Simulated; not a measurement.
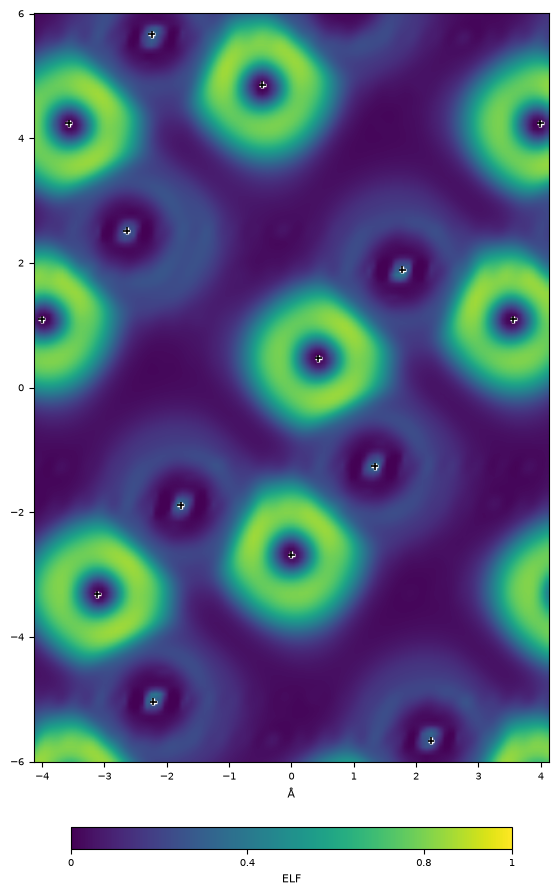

The electron localisation function on a plane through atoms (crosses mark nuclei in the plane).

Computed with DFT PBEsol, scalar-relativistic, plane waves, PAW.

Candidates:
A. Ga₁₈N₁₇ (cell with a defect), a = 7.57 Å, b = 7.57 Å, c = 7.57 Å, α = 78.22°, β = 78.22°, γ = 78.22°. Spin-polarised.
B. Zr₇O₁₆ (cell charge −1, with a compensating background) (cell with a defect), a = 6.73 Å, b = 7.31 Å, c = 7.31 Å, α = 90.92°, β = 116.26°, γ = 116.26°. Spin-polarised.
C. GaAs, a = 9.80 Å, b = 9.80 Å, c = 9.80 Å, α = 109.47°, β = 109.47°, γ = 109.47°. Space group F-43m; a cell that goes back to a database of computed crystals (as listed there, or changed since), not necessarily the ambient phase.

Which candidate gave the map?

Candidate A: Ga₁₈N₁₇ on the (011̄) plane of the calculation cell, which holds Ga and N. Ga–N (1.96 Å): the ELF peaks at about 0.85 in the valence shell of N, 0.7 Å from its nucleus, and is about 0.45 at the midpoint.

Wall-clock times: PBEsol single point (32 atoms), 12 s on 8 threads of Arm Neoverse V2; PBEsol relaxation (2 runs, 23 to 35 atoms), 49 s to 2 min each on 8 threads of Arm Neoverse V1. The times give a sense of scale, and aren't a controlled comparison. The hosts were shared with other jobs. The program was a development build.
